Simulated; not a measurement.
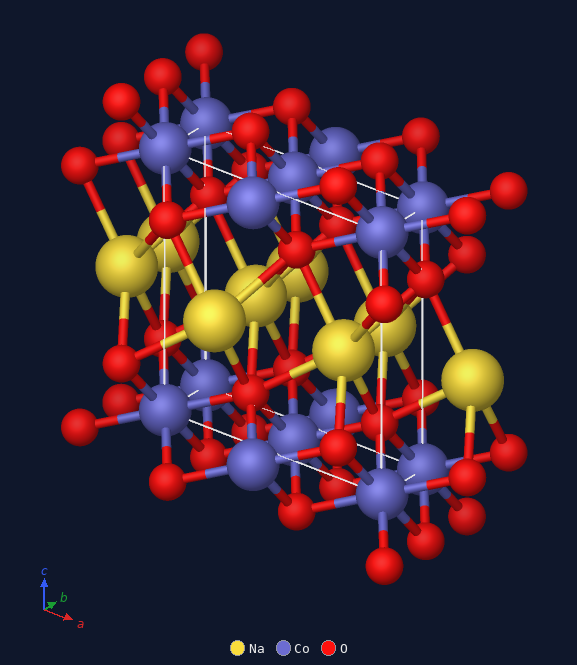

This ball-and-stick model is shown slightly off an axis. Thin lines show the conventional unit cell, with boundary atoms drawn in all their periodic places. Bonds that leave the box are completed with the atoms at their other ends.

NaCoO2, space group Cm (No. 8), a = 4.962 Å, b = 2.733 Å, c = 5.542 Å, α = 90.00°, β = 107.37°, γ = 90.00°. Provenance: a structure listed in the Materials Project. The cell was then strained or its atoms displaced on purpose. It was run through an electronic-structure code as a DFT input.

This one geometry was computed with an electronic-structure code (DFT, plane waves, PAW) at three levels of theory: HSE06, r2SCAN and PBE. It was relaxed with r2SCAN and then strained.

Q: Which level gives the highest pressure at this volume, and what does that say about its equilibrium volume?

A: Highest: PBE (15.2 GPa), which points to the largest equilibrium volume. Lowest, with the smallest volume: HSE06 (7.1 GPa). Levels within 0.5 GPa of each other can't be told apart.

Q: How does the band gap change with the level of theory?

A: PBE: a gap of 0.98 eV, indirect; r2SCAN: a gap of 1.81 eV, indirect; HSE06: a gap of 4.16 eV, indirect.

Q: Collect the results in a table.

A:
| level | cutoff (eV) | k-mesh of the run's cell | gap (eV) | pressure (GPa) |
| --- | --- | --- | --- | --- |
| HSE06 | 420 | 8×8×8 | 4.16 | 7.1 |
| r2SCAN | 500 | 10×10×10 | 1.81 | 8.7 |
| PBE | 420 | 10×10×10 | 0.98 | 15.2 |

Gaps are taken on the k-mesh or band path of each run.

Wall-clock times with 4 atoms in the input: PBE single point, 7.3 s; r2SCAN single point, 17 s; HSE06 single point, 3.9 min. They ran on 4 threads of Arm Neoverse V1. Launch command: `dft run input.yaml --threads 4 --pin off --max-ram 4608MiB --backend cpu --events-out ev --progress --plain --runs-dir out`. The times give a sense of scale, and aren't a controlled comparison. The hosts were shared, and the program was a development build.
